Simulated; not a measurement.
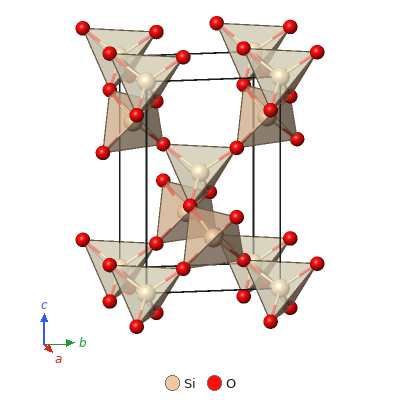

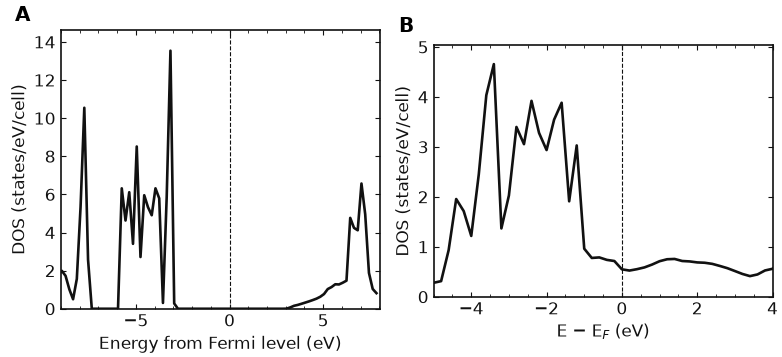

The first picture shows a structure, the second two computed total densities of states of different materials (energies from the Fermi level, put mid-gap where there is a gap). The structure was calculated with DFT, PBE, PAW with the program's default frozen-core files, scalar-relativistic, no spin polarisation.

### Which plot belongs to the structure shown?

A. The structure is SiO$_{2}$, space group I-42d, 6 atoms in the cell, and the calculation gives a gap of 6.0 eV. The other plot: B is LiPd, space group P-6m2, 2 atoms in the cell (PBEsol, metal).

Timing: of two timed runs behind this (inputs of 2 to 6 atoms), the shorter took 17 s of wall time and the longer 39 s, on 1 to 2 threads of Arm Neoverse V1. The hosts were shared with other jobs. The program was a development build.
